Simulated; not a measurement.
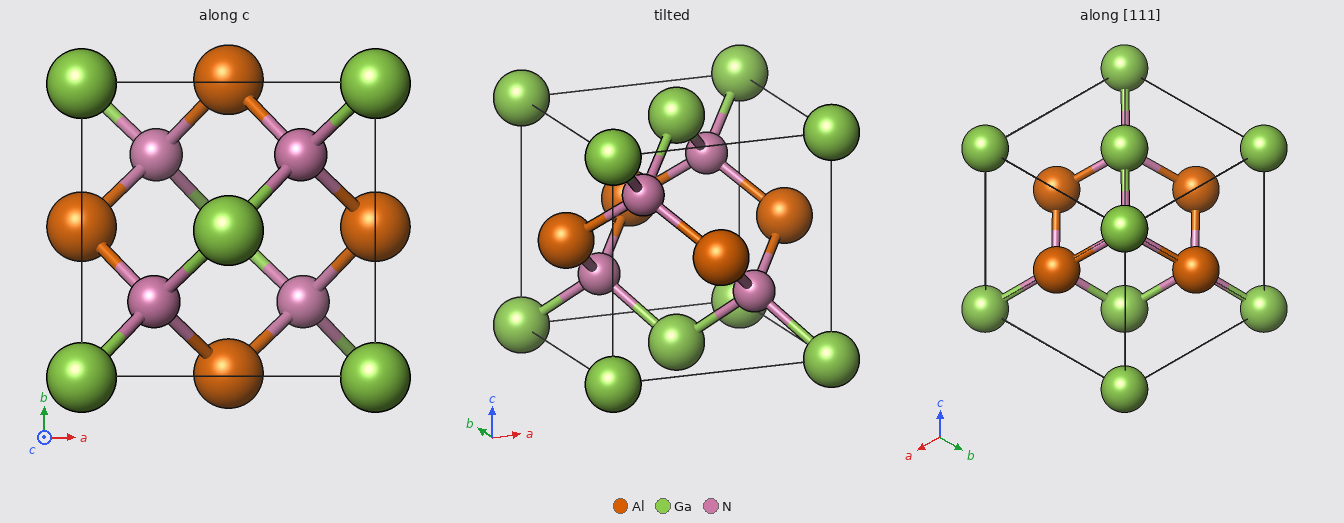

We look at a ball-and-stick model of the crystal along the c axis, slightly off an axis and along [111]. The frame is the conventional unit cell; atoms at its boundary are shown with their periodic copies.

The box has a = 4.439 Å, b = 4.439 Å, c = 4.422 Å, α = 90.00°, β = 90.00°, γ = 90.00°.

Question: Read off the composition.

Answer: AlGaN$_{2}$. The cell holds 2 Al, 2 Ga, 4 N, counting shared atoms by their share.

Question: To which lattice type does it belong?

Answer: Base-centred monoclinic.

Question: What space-group symmetry does the structure have?

Answer: C2 (No. 5), with Al on 2b, Ga on 2a and N on 4c.

Question: Which atoms are bonded to N?

Answer: Two Al and two Ga in a tetrahedral arrangement (about 1.9 Å to Al, 1.9 Å to Ga).

Question: How far does the bonding extend?

Answer: The bonds build a three-dimensional framework.

It goes back to a structure listed in the Materials Project. The cell was then strained or its atoms displaced on purpose. A calculation with the program used it as input.

The r2SCAN single point behind this (4 atoms in its input) took 9.1 s on 2 threads of Intel Xeon Platinum 8259CL (Skylake/Cascade Lake), with a peak memory of 0.57 GiB. The host was shared with other jobs. The program was a development build.
